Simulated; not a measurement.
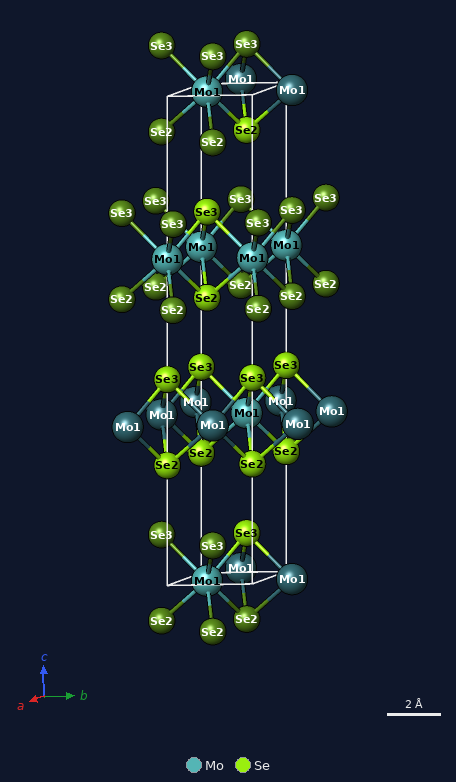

The structure (ball-and-stick view of the cell 3 times as large as that of the calculation, set on its symmetry axes, seen slightly off an axis; neighbours outside the cell are drawn fainter; atoms are numbered from 1 in the order of the input).

Single-point calculation of MoSe$_{2}$

MoSe$_{2}$ (3 atoms in the cell), computed with DFT, LDA, plane waves, PAW.

The structure derives from an entry of the Crystallography Open Database. The run did not end well. Figures and captions count atoms from 1; the log counts them from 0 in places.

**The input**
```yaml
crystal:
  lattice:
    - [1.6413429095, 0.9476297706, 6.33028588]
    - [-1.6413429095, 0.9476297706, 6.33028588]
    - [0.0, -1.8952595413, 6.33028588]
  atoms:
    - { symbol: Mo, position: [0.333150645, 0.333150645, 0.333150645] }
    - { symbol: Se, position: [0.7545203474, 0.7545203474, 0.7545203474] }
    - { symbol: Se, position: [0.578562341, 0.578562341, 0.578562341] }
basis:
  ecutwfc: 420
kpoints:
  mp_grid: { grid: [12, 12, 12] }
hamiltonian:
  xc: lda
scf:
  occupations: { method: gaussian, width: 0.02 }
  mixing: { algorithm: anderson, beta: 1.0, ndim: 1, preconditioner: none }
  max_iter: 60
output:
  forces: true
  eigenvalues: true
  stress: true
```

Machine: 1 thread of Arm Neoverse V1, 24 GiB of memory available, shared host.

Command:
```bash
dft run input.yaml --threads 1 --pin off --max-ram 2560MiB --backend cpu --events-out ev --progress --plain --runs-dir out
```

**The program's output**
```
basis.fft_grid_basis auto: the FFT boxes are laid along the combinations [[1, 0, -1], [0, 1, -1], [0, 0, 1]] of the cell's own vectors, 3.283, 3.283 and 6.608 Å long. The dense box has 24×24×45 points. Along the cell's own vectors, as sized, it would have 45×45×45, 3.52 times as many. Of the 6 symmetry operations that the crystal satisfies within crystal.symmetry.tolerance (time reversal apart; of a slab, those that keep its plane) the dense box along the cell's own vectors carries 6, and the one as laid loses 4 of those. basis.fft_grid_basis: typed keeps the cell's own vectors: state it where this run's energies or levels are differenced outside the engine with another run's, or held beside a run that keeps those vectors.
Engine: dft, aarch64-unknown-linux-gnu
Pseudopotentials: kind: paw
Pseudopotential: Mo, paw, valence charge 14, recommended cutoff 420 eV (normal), Mo.paw
Pseudopotential: Se, paw, valence charge 16, recommended cutoff 420 eV (normal), Se.paw
Functional definition: SPW92
  exchange = slater_x
  correlation = pw_c
Crystal: 3 atoms, lattice volume = 59.076 Å³
Basis set: ecut = 420 eV, 1179 PW (Γ), FFT grids on a1−a3, a2−a3, a3
Bands: 28, of which v1, the nominal top of the filled ones, is band 23 counted from 1 (22 counted from 0)
Symmetry: 6 space group operations
Space group: R3m (ITA 160), of the structure as read, at distance tolerance 3.9e-5 Å
k-points: 189 of 1728 (time reversal used)
Non-local potential: Mo, projectors of the file, l = 0: 3, l = 1: 2, l = 2: 2, l = 3: 1
Non-local potential: Se, projectors of the file, l = 0: 2, l = 1: 2, l = 2: 3, l = 3: 1
PAW form: soft (Blöchl's): semilocal exchange-correlation on the pseudo side does not see the compensation charge
PAW frozen core: Mo, regenerated for the run's functional, and the local potential with it (the file was generated under x = pbe(κ = 0.804, μ = 0.2195149727645171), c = pbe(β = 0.06672455060314922))
PAW frozen core: Se, regenerated for the run's functional, and the local potential with it (the file was generated under x = pbe(κ = 0.804, μ = 0.2195149727645171), c = pbe(β = 0.06672455060314922))
PAW one-centre angular grid: Mo, 590 points (default); XC on 64 Gauss nodes
PAW one-centre angular grid: Se, 590 points (default); XC on 64 Gauss nodes
Initial density: superposition of atomic densities (neutral atoms: chi_scale 0, normalization atom), corrected by the library's trained network
Initial wavefunctions: pseudopotential atomic-orbital guess
Functional: x = slater, c = lda
SCF iter   1: F=—  HF=-15611.540366 eV  |F-HF|=—  |Δ(HF+E_count)|=         —  Δρ=7.82e-3  dr2=2.99e-2  ethr=1.77e-3  ⟨swp⟩=6.0  Hψ=21037  notcnv=0
SCF iter   2: F=—  HF=-15611.661929 eV  |F-HF|=—  |Δ(HF+E_count)|=   1.22e-1  Δρ=2.26e-2  dr2=1.00e0  ethr=6.51e-5  ⟨swp⟩=3.0  Hψ=10584  notcnv=0  defer=189
SCF iter   3: F=—  HF=-15616.492482 eV  |F-HF|=—  |Δ(HF+E_count)|=    4.83e0  Δρ=1.20e-1  dr2=3.22e1  ethr=6.51e-5  ⟨swp⟩=5.0  Hψ=17391  notcnv=0  defer=189
SCF iter   4: F=—  HF=-15753.500768 eV  |F-HF|=—  |Δ(HF+E_count)|=    1.37e2  Δρ=5.78e-1  dr2=6.52e2  ethr=6.51e-5  ⟨swp⟩=14.1  Hψ=38074  notcnv=0  defer=314
SCF iter   5: F=—  HF=-17267.293341 eV  |F-HF|=—  |Δ(HF+E_count)|=    1.51e3  Δρ=1.43e0  dr2=5.28e3  ethr=6.51e-5  ⟨swp⟩=31.3  Hψ=126132  notcnv=2  defer=908
SCF iter   6: F=—  HF=-23307.360376 eV  |F-HF|=—  |Δ(HF+E_count)|=    6.04e3  Δρ=3.89e0  dr2=2.05e4  ethr=6.51e-5  ⟨swp⟩=36.9  Hψ=229816  notcnv=3  defer=904
SCF iter   7: F=—  HF=-34479.408819 eV  |F-HF|=—  |Δ(HF+E_count)|=    1.12e4  Δρ=5.26e0  dr2=2.44e4  ethr=6.51e-5  ⟨swp⟩=46.0  Hψ=203138  notcnv=967  defer=914
SCF iter   8: F=—  HF=-27647.505969 eV  |F-HF|=—  |Δ(HF+E_count)|=    6.83e3  Δρ=5.27e0  dr2=2.45e4  ethr=6.51e-5  ⟨swp⟩=46.0  Hψ=284465  notcnv=280  defer=895
SCF iter   9: F=—  HF=-34570.071856 eV  |F-HF|=—  |Δ(HF+E_count)|=    6.92e3  Δρ=5.26e0  dr2=2.45e4  ethr=6.51e-5  ⟨swp⟩=46.0  Hψ=204915  notcnv=957  defer=924
SCF iter  10: F=—  HF=-27688.096701 eV  |F-HF|=—  |Δ(HF+E_count)|=    6.88e3  Δρ=5.25e0  dr2=2.45e4  ethr=6.51e-5  ⟨swp⟩=46.0  Hψ=286274  notcnv=459  defer=860
SCF iter  11: F=—  HF=-34562.787681 eV  |F-HF|=—  |Δ(HF+E_count)|=    6.87e3  Δρ=5.32e0  dr2=2.49e4  ethr=6.51e-5  ⟨swp⟩=46.0  Hψ=207051  notcnv=949  defer=912
```

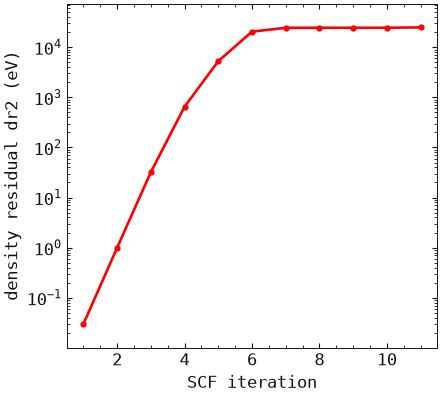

Convergence of the self-consistent field: density residual dr2 against the SCF iteration. The run ended after 11 iterations.

**What the run reported**

```tsv
quantity	value
outcome	stopped at the time limit
space group (tolerance 0.01 Å)	R3m (160)
wall time	6.2 min
peak memory	0.44 GiB
```

The input was spoiled on purpose: mixing far too strong (`scf.mixing`). Undamped mixing lets the charge slosh. The run was cut off by its time limit, so the output is incomplete.
